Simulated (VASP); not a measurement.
**Energy of AlAs along an even scaling of the cell**

System: AlAs (F-43m, 2 atoms in the cell).
Method: Kohn-Sham DFT of a periodic cell, PBEsol, VASP PAW PBE potentials, recommended, no spin polarisation (VASP 6.6.1).

The 7 runs differ only in the geometry, by an even scaling of the cell at fixed fractional positions. The structure derives from an entry of the Crystallography Open Database.

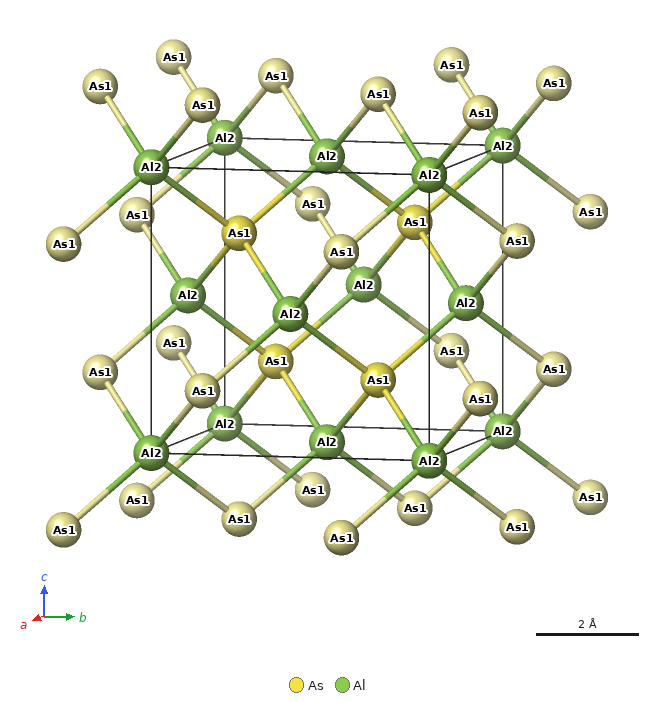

Figure 1. The structure of run 4 (ball-and-stick view of the cell 4 times as large as that of the calculation, set on its symmetry axes, seen slightly off an axis; neighbours outside the cell are drawn fainter; atoms are numbered from 1 in the order of the input).

### INCAR of run 4
```
SYSTEM = AlAs
  PREC = Accurate
  ENCUT = 520
  EDIFF = 1E-7
  ISMEAR = -1
  SIGMA = 0.05
  LREAL = .FALSE.
  LASPH = .TRUE.
  NELM = 60
  ALGO = Normal
  ISIF = 2
  LWAVE = .FALSE.
  LCHARG = .FALSE.
  GGA = PS
  NBANDS = 11
```

### KPOINTS of run 4
```
regular mesh
0
G
  8 8 8
  0 0 0
```

### POSCAR of run 4
```
AlAs
1.0
    0.0000000000      2.8304000000      2.8304000000
    2.8304000000      0.0000000000      2.8304000000
    2.8304000000      2.8304000000      0.0000000000
As Al
1 1
Direct
    0.7500000000      0.7500000000      0.7500000000
    0.0000000000      0.0000000000      0.0000000000
```

Command:
```bash
cat potpaw_PBE.64/As/POTCAR potpaw_PBE.64/Al/POTCAR > POTCAR
mpirun -np 1 vasp_std > vasp.out
```

Run 2 differs from it as follows:
```diff
-    0.0000000000      2.8304000000      2.8304000000
-    2.8304000000      0.0000000000      2.8304000000
-    2.8304000000      2.8304000000      0.0000000000
+    0.0000000000      2.7921466621      2.7921466621
+    2.7921466621      0.0000000000      2.7921466621
+    2.7921466621      2.7921466621      0.0000000000
```

### Results, with one run withheld

| run | volume per atom (Å³) | free energy per atom, from the lowest run given (meV) | pressure (GPa) | gap on the mesh (eV) |
| --- | --- | --- | --- | --- |
| 1 | 21.314 | 28.76 | 6.16 | 1.21 |
| 2 | 21.768 | ? | ? | ? |
| 3 | 22.221 | 4.82 | 2.42 | 1.28 |
| 4 | 22.675 | 0.26 | 0.82 | 1.32 |
| 5 | 23.128 | 0.00 | −0.62 | 1.35 |
| 6 | 23.582 | 3.60 | −1.91 | 1.38 |
| 7 | 24.035 | 10.69 | −3.08 | 1.41 |

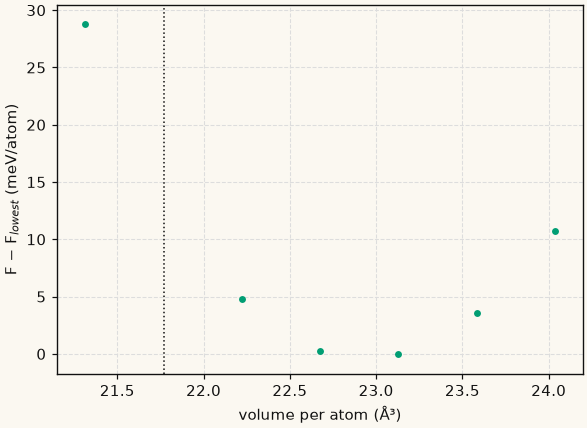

Figure 2. Free energy per atom of the runs given; the dotted line marks run 2.

Fit the runs given and predict run 2.

A cubic polynomial in V^(−2/3) (the Birch–Murnaghan form), fitted to the 6 runs given, misses them by under 0.01 meV per atom. With x = V^(−2/3) − 0.12438 Å⁻², it reads F = −0.21354 + 725.99 x + 7.5889e+05 x² + 7.7018e+05 x³ (meV per atom). At run 2 it gives 14.13 meV per atom, and the run itself gives 14.15. The slope of the fit gives a pressure −dF/dV of 4.19 GPa there, and the run prints 4.19 GPa. The fit has its minimum at 22.929 Å³ per atom, where V d²F/dV² gives 72.3 GPa: the bulk modulus at this level, since symmetry fixes the shape and the positions. The gap on the mesh goes, without turning, from 1.21 eV in run 1 to 1.41 eV in run 7; run 2 has 1.25 eV. These are gaps of this functional on this mesh, which can miss the band edges; they aren't the measured gap.

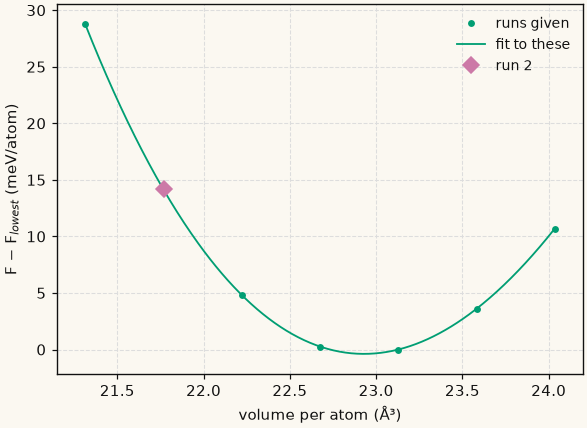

Figure 3. The fit and the withheld run.

### OSZICAR and lines of OUTCAR (run 2)
```
N       E                     dE             d eps       ncg     rms          rms(c)
DAV:   1     0.145861152628E+02    0.14586E+02   -0.30266E+03   646   0.546E+02
DAV:   2    -0.934614573935E+01   -0.23932E+02   -0.22938E+02   862   0.893E+01
DAV:   3    -0.103091440830E+02   -0.96300E+00   -0.96156E+00   829   0.179E+01
DAV:   4    -0.103158713808E+02   -0.67273E-02   -0.67267E-02   738   0.179E+00
DAV:   5    -0.103159989528E+02   -0.12757E-03   -0.12757E-03   800   0.231E-01    0.340E+00
DAV:   6    -0.100890233851E+02    0.22698E+00   -0.34014E-01   683   0.212E+00    0.195E+00
DAV:   7    -0.100373874650E+02    0.51636E-01   -0.18329E-01   750   0.166E+00    0.661E-01
DAV:   8    -0.100357456052E+02    0.16419E-02   -0.11038E-02   721   0.503E-01    0.900E-02
DAV:   9    -0.100357664948E+02   -0.20890E-04   -0.47373E-04   754   0.120E-01    0.398E-02
DAV:  10    -0.100358024725E+02   -0.35978E-04   -0.41708E-05   703   0.354E-02    0.107E-02
DAV:  11    -0.100358066720E+02   -0.41995E-05   -0.64087E-06   771   0.133E-02    0.598E-03
DAV:  12    -0.100358063933E+02    0.27873E-06   -0.14102E-06   721   0.493E-03    0.232E-03
DAV:  13    -0.100358064303E+02   -0.36984E-07   -0.52703E-08   421   0.139E-03
   1 F= -.10035806E+02 E0= -.10035806E+02  d E =-.733996E-07
[... from OUTCAR:]
  free energy    TOTEN  =       -10.03580643 eV
  energy without entropy =      -10.03580636  energy(sigma->0) =      -10.03580639
 E-fermi :   4.7853     XC(G=0):  -9.3535     alpha+bet :-10.7048
  free  energy   TOTEN  =       -10.0358064303 eV
  energy  without entropy=      -10.0358063569  energy(sigma->0) =      -10.03580639
```

Wall times with 2 atoms in the input: PBEsol single point, 8.3 s; PBEsol equation of state (6 runs), 8 to 10 s each. They ran on one MPI rank of Intel Xeon 6975P-C (Granite Rapids). Each time covers all that its run computed. The hosts were shared with other jobs, which can slow a run.
